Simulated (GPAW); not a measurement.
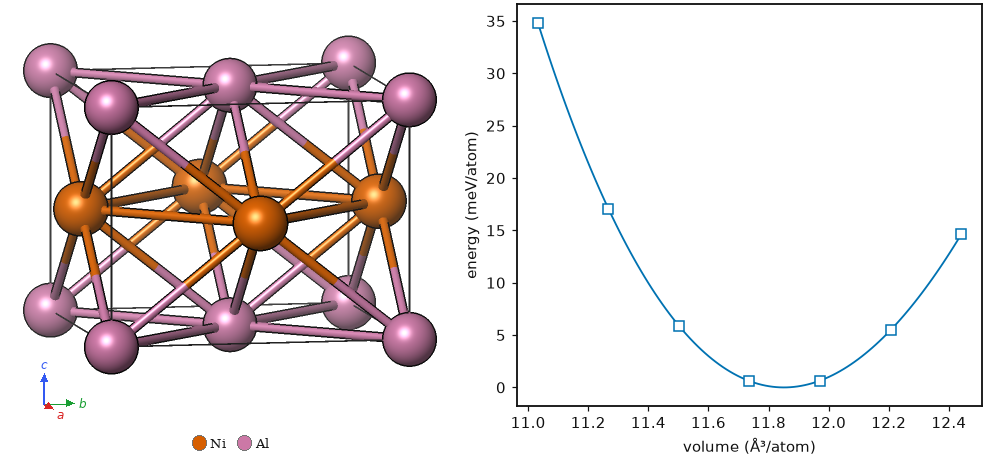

Plotted: energy against volume for AlNi, space group Cmmm (No. 65). The conventional cell is drawn beside the plot.

The given structure:
```xyz
2
Lattice="1.9387 -1.9532 0.0000 1.9387 1.9532 0.0000 0.0000 0.0000 3.0994" Properties=species:S:1:pos:R:3 pbc="T T T"
Ni    1.9387    0.0000    1.5497
Al    0.0000    0.0000    0.0000
```

Method: PAW DFT in plane waves, on a grid or in atomic orbitals, collinear spins; energies at scaled volumes of the given cell, shape and fractions fixed, counted from the fit's minimum, third-order Birch-Murnaghan fit (GPAW 26.7.0). Level: PBEsol, collinear spin.

```tsv
setting	value
k mesh	10×10×9
occupations	Fermi–Dirac
smearing width	0.05 eV
potentials	PAW data sets made by gpaw setup for the functional
wave cutoff	600 eV
program settings	basis pw
```

From this curve and the settings, what does the calculation give for the pressure at the same points?

The pressure falls from 14.49 GPa at volume 11.03 Å³/atom to −7.63 GPa at 12.44 Å³/atom, and changes sign near 11.85 Å³/atom.

```json
{"volume (Å³/atom)": "11.03", "pressure (GPa)": "14.49"}
{"volume (Å³/atom)": "11.27", "pressure (GPa)": "9.76"}
{"volume (Å³/atom)": "11.50", "pressure (GPa)": "5.51"}
{"volume (Å³/atom)": "11.74", "pressure (GPa)": "1.69"}
{"volume (Å³/atom)": "11.97", "pressure (GPa)": "-1.75"}
{"volume (Å³/atom)": "12.21", "pressure (GPa)": "-4.85"}
{"volume (Å³/atom)": "12.44", "pressure (GPa)": "-7.63"}
```

Note: nickel data set pressure off other codes; the atomic fractions, and in a volume scan the shape, are frozen while scaling, which makes layered, chain and framework solids too stiff.

Cost: the PBEsol equation of state behind this (2 atoms in its input) took 2.2 min of wall time on 4 MPI ranks of Arm Neoverse V2. The host was shared, so the time is rough.
